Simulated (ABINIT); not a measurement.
## Phonon bands calculation, with input and output: HgTe (part 2 of 3)

HgTe (2 atoms in the cell); Kohn-Sham DFT of a periodic cell, PBEsol, PseudoDojo NC SR PBEsol v0.4.1 standard, no spin polarisation (ABINIT 10.8.3); cutoff 1088.46 eV, 4×4×4 k-mesh, fermi-dirac of 0.05 eV. The structure derives from an entry of the Crystallography Open Database.

Geometry of the input (Å; fractional positions):
```
0.0000  3.2604  3.2604
3.2604  0.0000  3.2604
3.2604  3.2604  0.0000
Hg 0.0000  0.0000  0.0000
Te 0.7500  0.7500  0.7500
```

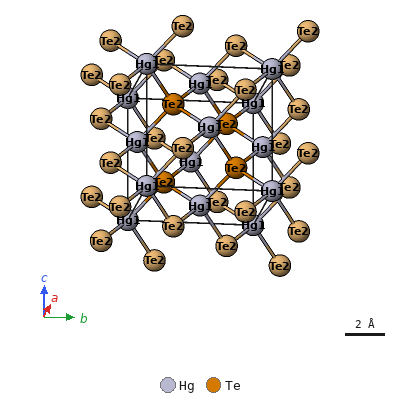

**Figure 1.** The structure as given in the input (ball-and-stick view of the cell 4 times as large as that of the calculation, set on its symmetry axes, seen at an oblique angle; neighbours outside the cell are drawn fainter; atoms are numbered from 1 in the order of the input). An atom can appear more than once, as a periodic image.

### Output, continued
```
 cartesian coordinates (angstrom) at end:
    1      0.00000000000000     0.00000000000000     0.00000000000000
    2      4.89063502165446     4.89063502165446     4.89063502165446

 cartesian forces (hartree/bohr) at end:
    1      0.00000000000000     0.00000000000000    -0.00000000000000
    2     -0.00000000000000    -0.00000000000000     0.00000000000000
 frms,max,avg= 1.5690734E-29 2.4582656E-29   0.000E+00  0.000E+00  0.000E+00 h/b

 cartesian forces (eV/Angstrom) at end:
    1      0.00000000000000     0.00000000000000    -0.00000000000000
    2     -0.00000000000000    -0.00000000000000     0.00000000000000
 frms,max,avg= 8.0684998E-28 1.2640910E-27   0.000E+00  0.000E+00  0.000E+00 e/A
 length scales=  1.000000000000  1.000000000000  1.000000000000 bohr
              =  0.529177210544  0.529177210544  0.529177210544 angstroms
 Fermi (or HOMO) energy (hartree) =   0.16952   Average Vxc (hartree)=  -0.34431
 Eigenvalues (hartree) for nkpt=  10  k points:
 kpt#   1, nband= 26, wtk=  0.09375, kpt= -0.1250 -0.2500  0.0000 (reduced coord)
  -4.06614   -2.16532   -2.16532   -2.16532   -1.18516   -1.18514   -1.18514   -1.18490
  -1.18489   -0.26487   -0.10081   -0.09937   -0.09836   -0.08484   -0.08350    0.04976
   0.13030    0.13084    0.21618    0.29253    0.35448    0.35823    0.43284    0.48207
   0.50537    0.54189
      occupation numbers for kpt#   1
   2.00000    2.00000    2.00000    2.00000    2.00000    2.00000    2.00000    2.00000
   2.00000    2.00000    2.00000    2.00000    2.00000    2.00000    2.00000    2.00000
   2.00000    2.00000    0.00000    0.00000    0.00000    0.00000    0.00000    0.00000
   0.00000    0.00000
 prteigrs : prtvol=0 or 1, do not print more k-points.

--- !EnergyTerms
iteration_state     : {dtset: 1, }
comment             : Components of total free energy in Hartree
kinetic             :  1.04489809938960E+02
hartree             :  8.29942192358532E+01
xc                  : -5.18084390937357E+01
Ewald energy        : -1.42863699112303E+02
psp_core            :  5.18324352227348E+00
local_psp           : -2.45607879548852E+02
non_local_psp       : -2.36292526696106E+01
internal            : -2.71241997727415E+02
'-kT*entropy'       : -1.50162164699339E-06
total_energy        : -2.71241999229036E+02
total_energy_eV     : -7.38087080715339E+03
band_energy         : -3.39819953629622E+01
...

 Cartesian components of stress tensor (hartree/bohr^3)
  sigma(1 1)=  5.27748454E-06  sigma(3 2)=  0.00000000E+00
  sigma(2 2)=  5.27748454E-06  sigma(3 1)=  0.00000000E+00
  sigma(3 3)=  5.27748454E-06  sigma(2 1)=  0.00000000E+00

-Cartesian components of stress tensor (GPa)         [Pressure= -1.5527E-01 GPa]
- sigma(1 1)=  1.55268956E-01  sigma(3 2)=  0.00000000E+00
- sigma(2 2)=  1.55268956E-01  sigma(3 1)=  0.00000000E+00
- sigma(3 3)=  1.55268956E-01  sigma(2 1)=  0.00000000E+00

================================================================================
== DATASET  2 ==================================================================

--- !DatasetInfo
iteration_state: {dtset: 2, }
dimensions: {natom: 2, nkpt: 128, mband: 26, nsppol: 1, nspinor: 1, nspden: 1, mpw: 5691, }
cutoff_energies: {ecut:  40.0, pawecutdg:  -1.0, }
electrons: {nelect:   3.60000000E+01, charge:   0.00000000E+00, occopt:   3.00000000E+00, tsmear:   1.83746611E-03, }
meta: {optdriver: 1, rfphon: 1, }
...

 mkfilename : getwfk/=0, take file _WFK from output of DATASET   1.

 Real(R)+Recip(G) space primitive vectors, cartesian coordinates (Bohr,Bohr^-1):
 R(1)=  0.0000000  6.1613072  6.1613072  G(1)= -0.0811516  0.0811516  0.0811516
 R(2)=  6.1613072  0.0000000  6.1613072  G(2)=  0.0811516 -0.0811516  0.0811516
 R(3)=  6.1613072  6.1613072  0.0000000  G(3)=  0.0811516  0.0811516 -0.0811516
 Unit cell volume ucvol=  4.6778747E+02 bohr^3
 Angles (23,13,12)=  6.00000000E+01  6.00000000E+01  6.00000000E+01 degrees
 setup1 : take into account q-point for computing boxcut.

 getcut: wavevector=  0.0000  0.0000  0.0000  ngfft=  50  50  50
         ecut(hartree)=     40.000   => boxcut(ratio)=   2.01633
--------------------------------------------------------------------------------

 ==>  initialize data related to q vector <==

 The list of irreducible perturbations for this q vector is:
    1)    idir= 1    ipert=   1
    2)    idir= 1    ipert=   2

================================================================================

 The perturbation idir=   2  ipert=   1 is
 symmetric of a previously calculated perturbation.
 So, its SCF calculation is not needed.

 The perturbation idir=   3  ipert=   1 is
 symmetric of a previously calculated perturbation.
 So, its SCF calculation is not needed.

 The perturbation idir=   2  ipert=   2 is
 symmetric of a previously calculated perturbation.
 So, its SCF calculation is not needed.

 The perturbation idir=   3  ipert=   2 is
 symmetric of a previously calculated perturbation.
 So, its SCF calculation is not needed.

--------------------------------------------------------------------------------
 Perturbation wavevector (in red.coord.)   0.000000  0.000000  0.000000
 Perturbation : displacement of atom   1   along direction   1
 Found     2 symmetries that leave the perturbation invariant.
 symkpt : the number of k-points, thanks to the symmetries,
 is reduced to    72 .

--------------------------------------------------------------------------------

--------------------------------------------------------------------------------

 dfpt_looppert : total number of electrons, from k and k+q
  fully or partially occupied states are    3.600000E+01 and    3.600000E+01.
 Initialisation of the first-order wave-functions :
  ireadwf=   0

--- !BeginCycle
iteration_state: {dtset: 2, }
solver: {iscf: 7, nstep: 80, nline: 4, wfoptalg: 0, }
tolerances: {tolvrs: 1.00E-10, }
...

     iter   2DEtotal(Ha)        deltaE(Ha) residm    vres2
-ETOT  1   5.5295003294505     -1.161E+04 2.027E+01 1.162E+03
 ETOT  2   2.6494331518570     -2.880E+00 4.691E-02 4.162E+01
 ETOT  3   2.6401490082444     -9.284E-03 8.153E-04 4.097E+00
 ETOT  4   2.6389923387705     -1.157E-03 6.300E-05 6.166E-01
 ETOT  5   2.6388847058897     -1.076E-04 1.397E-06 4.644E-02
 ETOT  6   2.6388810383469     -3.668E-06 2.432E-07 2.708E-03
 ETOT  7   2.6388807756503     -2.627E-07 1.167E-08 1.459E-04
 ETOT  8   2.6388807654530     -1.020E-08 1.731E-09 1.102E-05
 ETOT  9   2.6388807643143     -1.139E-09 5.564E-11 7.794E-07
 ETOT 10   2.6388807639778     -3.365E-10 7.618E-12 5.006E-08
 ETOT 11   2.6388807641379      1.601E-10 2.441E-13 1.835E-09
 ETOT 12   2.6388807641379      0.000E+00 3.396E-14 4.322E-10
 ETOT 13   2.6388807639632     -1.746E-10 1.387E-15 7.193E-12

 At SCF step   13       vres2   =  7.19E-12 < tolvrs=  1.00E-10 =>converged.
================================================================================

 ----iterations are completed or convergence reached----

 Mean square residual over all n,k,spin=   24.079E-18; max=  13.873E-16

 2DEtotal=    0.2638880764E+01 Ha. Also 2DEtotal=    0.718076037252E+02 eV
    (2DErelax=   -1.1617206766E+04 Ha. 2DEnonrelax=    1.1619845646E+04 Ha)
    (  non-var. 2DEtotal :    2.6388801119E+00 Ha)

--------------------------------------------------------------------------------
 Perturbation wavevector (in red.coord.)   0.000000  0.000000  0.000000
 Perturbation : displacement of atom   2   along direction   1
 Found     2 symmetries that leave the perturbation invariant.
 symkpt : the number of k-points, thanks to the symmetries,
 is reduced to    72 .

--------------------------------------------------------------------------------

--------------------------------------------------------------------------------

 dfpt_looppert : total number of electrons, from k and k+q
  fully or partially occupied states are    3.600000E+01 and    3.600000E+01.
 Initialisation of the first-order wave-functions :
  ireadwf=   0

--- !BeginCycle
iteration_state: {dtset: 2, }
solver: {iscf: 7, nstep: 80, nline: 4, wfoptalg: 0, }
tolerances: {tolvrs: 1.00E-10, }
...

     iter   2DEtotal(Ha)        deltaE(Ha) residm    vres2
-ETOT  1   9.1042123559000     -3.810E+04 4.253E+01 7.481E+02
 ETOT  2   2.7788145340728     -6.325E+00 1.182E-01 4.699E+02
 ETOT  3   2.6399138362813     -1.389E-01 1.555E-03 9.164E+00
 ETOT  4   2.6385998107271     -1.314E-03 1.844E-05 6.460E-01
 ETOT  5   2.6384222595279     -1.776E-04 1.938E-06 1.215E-02
 ETOT  6   2.6384210737433     -1.186E-06 7.099E-08 1.398E-03
 ETOT  7   2.6384207644496     -3.093E-07 4.480E-09 8.507E-05
 ETOT  8   2.6384207564897     -7.960E-09 2.747E-10 6.068E-06
 ETOT  9   2.6384207561696     -3.201E-10 3.002E-11 2.149E-07
 ETOT 10   2.6384207560313     -1.382E-10 1.811E-12 4.945E-08
 ETOT 11   2.6384207560823      5.093E-11 1.198E-13 2.032E-09
 ETOT 12   2.6384207562787      1.965E-10 1.246E-14 1.159E-10
 ETOT 13   2.6384207561478     -1.310E-10 8.345E-16 1.505E-12

 At SCF step   13       vres2   =  1.51E-12 < tolvrs=  1.00E-10 =>converged.
================================================================================

 ----iterations are completed or convergence reached----

 Mean square residual over all n,k,spin=   10.794E-18; max=  83.449E-17

 2DEtotal=    0.2638420756E+01 Ha. Also 2DEtotal=    0.717950862749E+02 eV
    (2DErelax=   -3.8111156913E+04 Ha. 2DEnonrelax=    3.8113795334E+04 Ha)
    (  non-var. 2DEtotal :    2.6384196344E+00 Ha)

================================================================================

 ---- first-order wavefunction calculations are completed ----

 ==> Compute Derivative Database <==

  Dynamical matrix, in cartesian coordinates,
   if specified in the inputs, asr has been imposed
     j1       j2             matrix element
  dir pert dir pert     real part    imaginary part

   1    1   1    1         0.0347535029         0.0000000000
   1    1   1    2        -0.0347535029        -0.0000000000

   2    1   2    1         0.0347535029         0.0000000000
   2    1   2    2        -0.0347535029        -0.0000000000

   3    1   3    1         0.0347535029        -0.0000000000
   3    1   3    2        -0.0347535029         0.0000000000

   1    2   1    1        -0.0347535417         0.0000000000
   1    2   1    2         0.0347535417        -0.0000000000

   2    2   2    1        -0.0347535417         0.0000000000
   2    2   2    2         0.0347535417        -0.0000000000

   3    2   3    1        -0.0347535417        -0.0000000000
   3    2   3    2         0.0347535417         0.0000000000

  Phonon wavevector (reduced coordinates) :  0.00000  0.00000  0.00000
 Phonon energies in Hartree :
   0.000000E+00  0.000000E+00  0.000000E+00  4.944269E-04  4.944269E-04
   4.944269E-04
 Phonon frequencies in cm-1    :
   0.000000E+00  0.000000E+00  0.000000E+00  1.085142E+02  1.085142E+02
   1.085142E+02

================================================================================
== DATASET  3 ==================================================================

--- !DatasetInfo
iteration_state: {dtset: 3, }
dimensions: {natom: 2, nkpt: 256, mband: 26, nsppol: 1, nspinor: 1, nspden: 1, mpw: 5691, }
cutoff_energies: {ecut:  40.0, pawecutdg:  -1.0, }
electrons: {nelect:   3.60000000E+01, charge:   0.00000000E+00, occopt:   3.00000000E+00, tsmear:   1.83746611E-03, }
meta: {optdriver: 1, rfphon: 1, }
...

 mkfilename : getwfk/=0, take file _WFK from output of DATASET   1.

 Real(R)+Recip(G) space primitive vectors, cartesian coordinates (Bohr,Bohr^-1):
 R(1)=  0.0000000  6.1613072  6.1613072  G(1)= -0.0811516  0.0811516  0.0811516
 R(2)=  6.1613072  0.0000000  6.1613072  G(2)=  0.0811516 -0.0811516  0.0811516
 R(3)=  6.1613072  6.1613072  0.0000000  G(3)=  0.0811516  0.0811516 -0.0811516
 Unit cell volume ucvol=  4.6778747E+02 bohr^3
 Angles (23,13,12)=  6.00000000E+01  6.00000000E+01  6.00000000E+01 degrees
 setup1 : take into account q-point for computing boxcut.

 getcut: wavevector=  0.5000  0.0000  0.0000  ngfft=  50  50  50
         ecut(hartree)=     40.000   => boxcut(ratio)=   1.97541

--- Pseudopotential description ------------------------------------------------
- pspini: atom type   1  psp file is ./Hg.upf
  80.00000  20.00000  180301                  znucl, zion, pspdat
12 -116133 3 -1 1246                          pspcod,pspxc,lmax,lloc,mmax
     nproj     2     2     2     1

- pspini: atom type   2  psp file is ./Te.upf
  52.00000  16.00000  180301                  znucl, zion, pspdat
12 -116133 2 -1 1294                          pspcod,pspxc,lmax,lloc,mmax
     nproj     2     2     2     0

--------------------------------------------------------------------------------

 ==>  initialize data related to q vector <==

 The list of irreducible perturbations for this q vector is:
    1)    idir= 1    ipert=   1
    2)    idir= 2    ipert=   1
    3)    idir= 1    ipert=   2
    4)    idir= 2    ipert=   2

================================================================================

 The perturbation idir=   3  ipert=   1 is
 symmetric of a previously calculated perturbation.
 So, its SCF calculation is not needed.

 The perturbation idir=   3  ipert=   2 is
 symmetric of a previously calculated perturbation.
 So, its SCF calculation is not needed.

--------------------------------------------------------------------------------
 Perturbation wavevector (in red.coord.)   0.500000  0.000000  0.000000
 Perturbation : displacement of atom   1   along direction   1
 Found     2 symmetries that leave the perturbation invariant.
 symkpt : the number of k-points, thanks to the symmetries,
 is reduced to   144 .

--------------------------------------------------------------------------------

--------------------------------------------------------------------------------

 dfpt_looppert : total number of electrons, from k and k+q
  fully or partially occupied states are    3.600000E+01 and    3.600000E+01.
 Initialisation of the first-order wave-functions :
  ireadwf=   0

--- !BeginCycle
iteration_state: {dtset: 3, }
solver: {iscf: 7, nstep: 80, nline: 4, wfoptalg: 0, }
tolerances: {tolvrs: 1.00E-10, }
...

     iter   2DEtotal(Ha)        deltaE(Ha) residm    vres2
-ETOT  1   8.5872807655160     -1.212E+04 2.018E+01 4.352E+04
 ETOT  2   3.8261296934925     -4.761E+00 1.502E-01 3.793E+03
 ETOT  3   3.7116013941322     -1.145E-01 4.164E-03 1.245E+03
 ETOT  4   3.6694119472686     -4.219E-02 1.889E-03 1.382E+02
 ETOT  5   3.6643139529224     -5.098E-03 5.696E-04 7.519E+00
 ETOT  6   3.6639609129797     -3.530E-04 4.346E-05 5.495E-01
 ETOT  7   3.6639345987223     -2.631E-05 9.785E-06 8.181E-02
 ETOT  8   3.6639290219264     -5.577E-06 6.327E-07 5.226E-03
 ETOT  9   3.6639281238859     -8.980E-07 1.175E-07 6.359E-04
 ETOT 10   3.6639280878644     -3.602E-08 8.111E-09 1.000E-04
 ETOT 11   3.6639280811851     -6.679E-09 2.348E-09 5.672E-06
 ETOT 12   3.6639280801646     -1.020E-09 7.341E-11 1.838E-06
 ETOT 13   3.6639280802356      7.094E-11 2.809E-11 3.199E-07
 ETOT 14   3.6639280803047      6.912E-11 1.337E-12 3.560E-08
 ETOT 15   3.6639280804266      1.219E-10 2.333E-13 4.519E-09
 ETOT 16   3.6639280803684     -5.821E-11 1.293E-14 1.647E-09
 ETOT 17   3.6639280804757      1.073E-10 3.084E-15 3.607E-10
 ETOT 18   3.6639280809886      5.130E-10 8.593E-16 4.936E-11

 At SCF step   18       vres2   =  4.94E-11 < tolvrs=  1.00E-10 =>converged.
================================================================================

 ----iterations are completed or convergence reached----

 Mean square residual over all n,k,spin=   79.816E-19; max=  85.929E-17

 2DEtotal=    0.3663928081E+01 Ha. Also 2DEtotal=    0.997005621893E+02 eV
    (2DErelax=   -1.2122823393E+04 Ha. 2DEnonrelax=    1.2126487321E+04 Ha)
    (  non-var. 2DEtotal :    3.6639276455E+00 Ha)

--------------------------------------------------------------------------------
 Perturbation wavevector (in red.coord.)   0.500000  0.000000  0.000000
 Perturbation : displacement of atom   1   along direction   2
 The set of symmetries contains only one element for this perturbation.
 symkpt : not enough symmetry to change the number of k points.

--------------------------------------------------------------------------------
```
